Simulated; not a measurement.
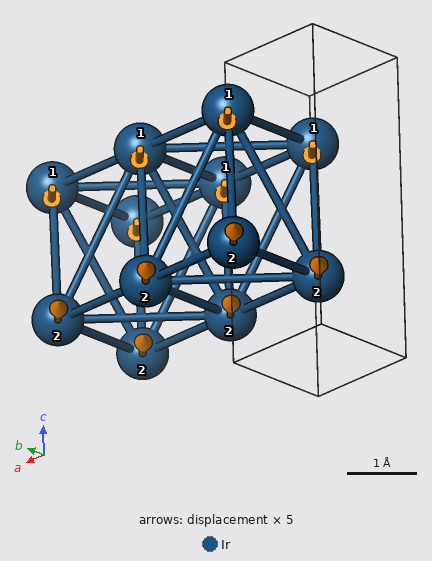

A relaxation of crystalline Ir (set up in P-1). The starting structure is drawn; orange arrows show the displacements (the part carried along by the change of the cell is left out), 5 times their true length.

A ball-and-stick model of the cell of the calculation, repeated 3 × 2 × 1 with one cell outlined, seen from a free direction.

Case: all atoms moved at random, sigma 0.15 Å for each component, cell strained at random, sigma 0.06; relaxed back.

The calculation used DFT PBEsol, scalar-relativistic, plane waves, PAW.

The input:
```yaml
crystal:
  lattice:
    - [2.4813367897, -0.0591678908, 0.0713053273]
    - [-1.2919092914, 2.2801082307, -0.1030494659]
    - [0.1155949592, -0.1261611322, 4.5948059763]
  atoms:
    - { symbol: Ir, position: [0.6386852093, 0.3623853337, 0.7534614296] }
    - { symbol: Ir, position: [0.3613147907, 0.6376146663, 0.2465385704] }
basis:
  ecutwfc: 420
kpoints:
  mp_grid: { grid: [12, 12, 8] }
hamiltonian:
  xc: pbesol
scf:
  occupations: { method: gaussian, width: 0.15 }
output:
  forces: true
  stress: true
  eigenvalues: true
relax:
  adjacent_minimum: "off"
  f_tol: 0.01
  max_steps: 80
  cell: { stress_tol: 0.1 }
```

Launched with:
```bash
dft run input.yaml --threads 1 --pin off --max-ram 2560MiB --backend cpu --events-out ev --progress --plain --runs-dir out
```

Question: Describe the change and its energy.

Answer: After 6 accepted moves (8 points after the start) the energy has fallen by 543 meV per atom. Largest force component: 1.3 eV/Å at the start, under 0.0001 eV/Å at the end. Pressure: 60.19 GPa at the start and 0.03 GPa at the end. The SCF was repeated twice at an unchanged geometry on a basis and grid sized afresh for the cell, which shifted the energy by 1.8 meV per atom at most. The largest moves relative to the cell, 0.14 Å, are those of Ir1 and Ir2. Ir1 goes roughly along [1 −1 0]. The volume changes by +10.2 %, with a 2.483 → 2.716 Å (+9.4 %), b 2.623 → 2.716 Å (+3.6 %), c 4.598 → 4.417 Å (−3.9 %), α 94.3° → 90.0°, β 86.9° → 90.0°, γ 120.9° → 120.0°. Near-neighbour distances that change, for instance: Ir1–Ir1 2.483 → 2.716 Å, Ir1–Ir2 2.496 → 2.709 Å, Ir1–Ir1 (another image) 2.520 → 2.716 Å, Ir1–Ir2 (another image) 2.892 → 2.709 Å. The space group (tolerance 0.01 Å) goes from P-1 (No. 2) to P6_3/mmc (No. 194).

Run time: the PBEsol cell relaxation behind this (2 atoms in its input) needed 2.6 min of wall time on one thread of Arm Neoverse V2, with a peak memory of 0.54 GiB. The host was shared, so the time is rough. The program was a development build.
